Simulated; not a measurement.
System: AlGaAs₂, space group R3m (No. 160).

Starting cell:
```
CELL_PARAMETERS angstrom
2.02869 1.17127 6.62358
-2.02869 1.17127 6.62358
0.00000 -2.34253 6.62358
ATOMIC_POSITIONS crystal
Al 0.99973 0.99973 0.99973
Ga 0.50016 0.50016 0.50016
As 0.12465 0.12465 0.12465
As 0.62546 0.62546 0.62546
```

How it was computed, with an electronic-structure code: optical phonons of an insulator on the approach to the zone centre along x, y and z with the field of polar modes, imaginary frequencies are negative; plane waves with PAW datasets. Level: PBE, no spin polarisation.

wave cutoff 420 eV; k mesh 12×12×12; occupations fixed; pressure 0 GPa.

Describe the result: the polar optical modes, transverse and longitudinal, for each direction of approach to the zone centre.

Along x the polar lines lie at 233.4, 244.7, 253.3, 343.7, 347.9, 359.6 cm⁻¹; along y the polar lines lie at 233.4, 244.7, 253.3, 343.7, 347.9, 359.6 cm⁻¹; along z the polar lines lie at 241.7, 244.7, 343.7, 366.2 cm⁻¹ (lines above 2 % of the strongest).

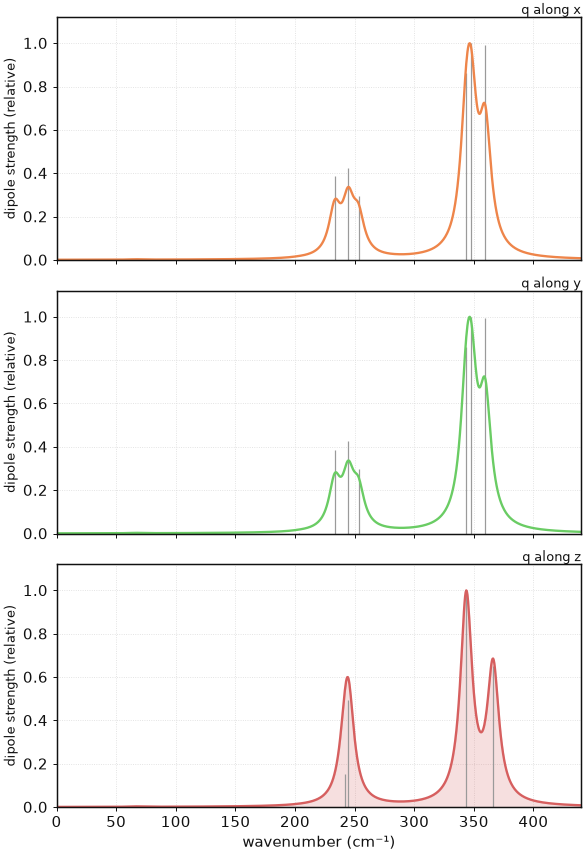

Lines are broadened by Lorentzians of 12 cm⁻¹ full width; each panel is scaled to its strongest line.

Note: a crossing between the sampled k points may be missed; response not fully shown to be converged on the k mesh.

A run of the PBE phonon calculation behind this took 26 min of wall time on 2 threads of Intel Xeon 6975P-C (Granite Rapids), with a peak memory of 5.1 GiB. Launch command: `dft run input.yaml --threads 2 --pin off --max-ram 7168MiB --backend cpu --events-out ev --progress --plain --runs-dir out`. The host was shared, so the time is rough. The program was a development build.
